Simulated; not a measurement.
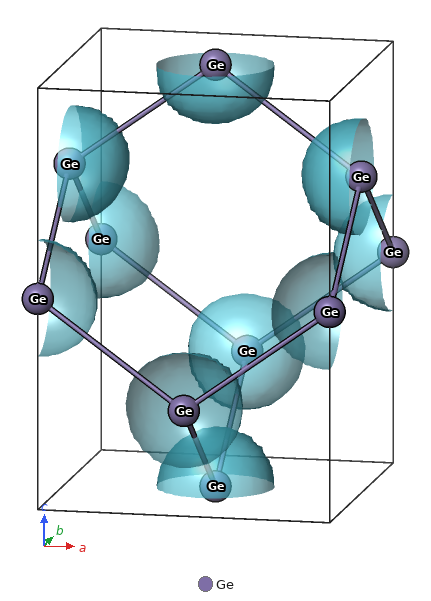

Figure. Ge. Isosurface of the valence charge density (pseudo) at 0.8 e/Å³ (cyan), seen slightly off an axis. Sticks mark near contacts.

Space group I4₁/amd; changed on purpose from its base cell (zz strain of +2 %, PAW files).

Theory: DFT, PBEsol, PAW with the program's default frozen-core files, scalar-relativistic.

In a PAW calculation such maps are meaningful between the atoms, not at the nuclei.

**How is the density connected at this value?**

At this value the density breaks into separate islands; it holds about 70 % of the electrons treated as valence (semicore included). It bridges none of the near contacts. It is pinched off along the sampled Ge–Ge (2.47 Å) contacts. On the grid the lowest density along these lines, outside the cores, is 0.49 e/Å³ (Ge–Ge, 2.47 Å).

**Metal or insulator at this level of theory?**

It has no gap at the Fermi level at this level of theory.

Timing: the run behind this (2 atoms in its input) needed 5.5 s (wall time) on one thread of Intel Xeon Platinum 8488C (Sapphire Rapids), with a peak memory of 0.46 GiB. The host was shared, and the program was a development build.
